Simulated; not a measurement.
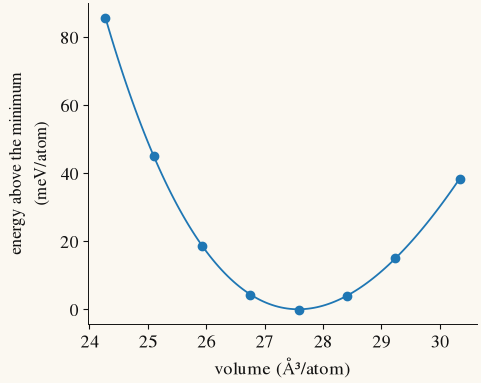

The picture above shows the energy above the minimum against volume for Sn, space group I4_1/amd (No. 141).

The given structure:
```cif
data_structure
_symmetry_space_group_name_H-M 'P 1'
_symmetry_Int_Tables_number 1
_cell_length_a 4.4436
_cell_length_b 4.4436
_cell_length_c 4.4436
_cell_angle_alpha 97.517
_cell_angle_beta 97.517
_cell_angle_gamma 137.592
_cell_volume 55.17
loop_
_atom_site_label
_atom_site_type_symbol
_atom_site_fract_x
_atom_site_fract_y
_atom_site_fract_z
_atom_site_occupancy
Sn1 Sn 0.75000 0.25000 0.50000 1
Sn2 Sn 0.00000 0.00000 0.00000 1
```

Computed with an electronic-structure code: third-order Birch-Murnaghan fit to density functional energies at scaled volumes of the given relaxed cell, shape and atoms relaxed at each volume (as far as symmetry leaves them free); energies count from the fitted minimum; plane waves with PAW datasets, Γ-centred k mesh. Level: r2SCAN, no spin polarisation.

- wave cutoff: 500 eV
- k mesh: 14×14×14
- occupations: Gaussian
- smearing width: 0.1 eV

Give the fitted equation-of-state parameters.

Answer. A third-order Birch–Murnaghan fit gives V0 = 27.58 Å³/atom, B0 = 53.7 GPa and B′ = 5.0.

Is there a gap?

Answer. No, the levels on the k mesh show a metal at every point.

The computed values:

```
volume (Å³/atom)  energy above the minimum (meV/atom)
          24.274                                 85.6
          25.102                                 45.1
          25.929                                 18.7
          26.757                                  4.3
          27.584                                 -0.1
          28.412                                  4.0
          29.239                                 15.0
          30.343                                 38.3
```

Wall-clock times with 2 atoms in the input, where recorded: r2SCAN fixed-volume relaxation (7 runs), 51 to 99 s each; r2SCAN cell relaxation, 2.6 min. They ran on one thread of Arm Neoverse V1 or Intel Xeon Platinum 8488C (Sapphire Rapids). Launch command: `dft run input.yaml --threads 1 --pin off --max-ram 2560MiB --backend cpu --events-out ev --progress --plain --runs-dir out`. This isn't a like-for-like benchmark. The hosts were shared with other jobs. The program was a development build.
